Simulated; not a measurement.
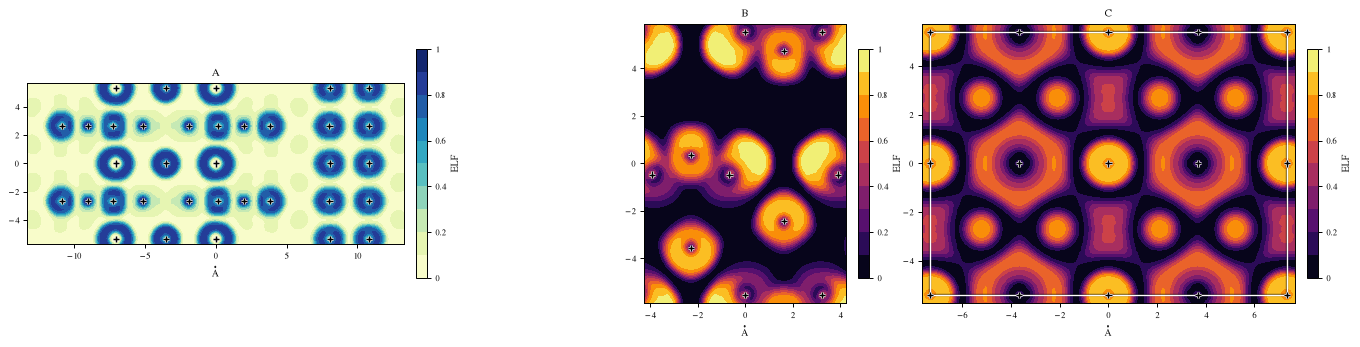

The ELF of 3 systems, each on a plane through atoms (crosses mark nuclei in the plane).

These are results of DFT PBEsol, scalar-relativistic, plane waves, PAW, not measurements.

System 1: Ca5Ge3, the (110) plane of the conventional cell. Space group I4/mcm.

```
Ca Ge
1.0
     7.61877    0.00000    0.00000
     0.00000    7.61877    0.00000
     0.00000    0.00000   14.64777
Ca Ge
20 12
Direct
  0.17785 0.67785 0.14079
  0.67785 0.17785 0.64079
  0.32215 0.17785 0.14079
  0.82215 0.67785 0.64079
  0.82215 0.32215 0.14079
  0.32215 0.82215 0.64079
  0.17785 0.32215 0.64079
  0.67785 0.82215 0.14079
  0.17785 0.32215 0.35921
  0.67785 0.82215 0.85921
  0.32215 0.82215 0.35921
  0.82215 0.32215 0.85921
  0.32215 0.17785 0.85921
  0.82215 0.67785 0.35921
  0.67785 0.17785 0.35921
  0.17785 0.67785 0.85921
  0.00000 0.00000 0.00000
  0.50000 0.50000 0.50000
  0.00000 0.00000 0.50000
  0.50000 0.50000 0.00000
  0.00000 0.00000 0.25000
  0.50000 0.50000 0.75000
  0.00000 0.00000 0.75000
  0.50000 0.50000 0.25000
  0.38195 0.88195 0.00000
  0.88195 0.38195 0.50000
  0.11805 0.38195 0.00000
  0.61805 0.88195 0.50000
  0.61805 0.11805 0.00000
  0.11805 0.61805 0.50000
  0.38195 0.11805 0.50000
  0.88195 0.61805 0.00000
```

System 2: Ba2YCu4O8, the (101) plane of the conventional cell. Space group Cmmm; computed pressure about 10 GPa in this cell; computed without spin polarisation.

System 3: As2O3, the (11̄0) plane of the calculation cell. Space group Fd-3m.

```
As O
1.0
     0.00000    5.52997    5.52997
     5.52997    0.00000    5.52997
     5.52997    5.52997    0.00000
As O
8 12
Direct
  0.39614 0.39614 0.39614
  0.43841 0.85386 0.85386
  0.39614 0.39614 0.81159
  0.85386 0.43841 0.85386
  0.81159 0.39614 0.39614
  0.85386 0.85386 0.85386
  0.39614 0.81159 0.39614
  0.85386 0.85386 0.43841
  0.92674 0.57326 0.57326
  0.32326 0.67674 0.32326
  0.57326 0.92674 0.92674
  0.67674 0.32326 0.67674
  0.57326 0.92674 0.57326
  0.32326 0.32326 0.67674
  0.92674 0.57326 0.92674
  0.67674 0.67674 0.32326
  0.32326 0.67674 0.67674
  0.57326 0.57326 0.92674
  0.67674 0.32326 0.32326
  0.92674 0.92674 0.57326
```

Question: Which map belongs to which system?

Answer: Panel A is system 2, Ba2YCu4O8: the plane holds Ba, Y, Cu and O. Cu–O (1.80 Å): the ELF peaks at about 0.75 in the valence shell of O, 0.6 Å from its nucleus, and is about 0.30 at the midpoint: no shared electron pair shows on this line. Panel B is system 3, As2O3: the plane holds As and O. As–O (1.81 Å): the ELF peaks at about 0.80 in the valence shell of O, 0.6 Å from its nucleus, and is about 0.55 at the midpoint. Panel C is system 1, Ca5Ge3: the plane holds Ca and Ge.

Wall time of the runs: PBEsol single point (2 runs, 16 to 20 atoms), 36 s to 3.6 min each; PBEsol cell relaxation (15 atoms), 9 min. They ran on 8 threads of Arm Neoverse V1. Launch command: `dft run input.yaml --threads 8 --pin off --max-ram 22528MiB --backend cpu --events-out ev --progress --plain --runs-dir out`. This isn't a like-for-like benchmark. The hosts were shared, so the times are rough. The program was a development build.
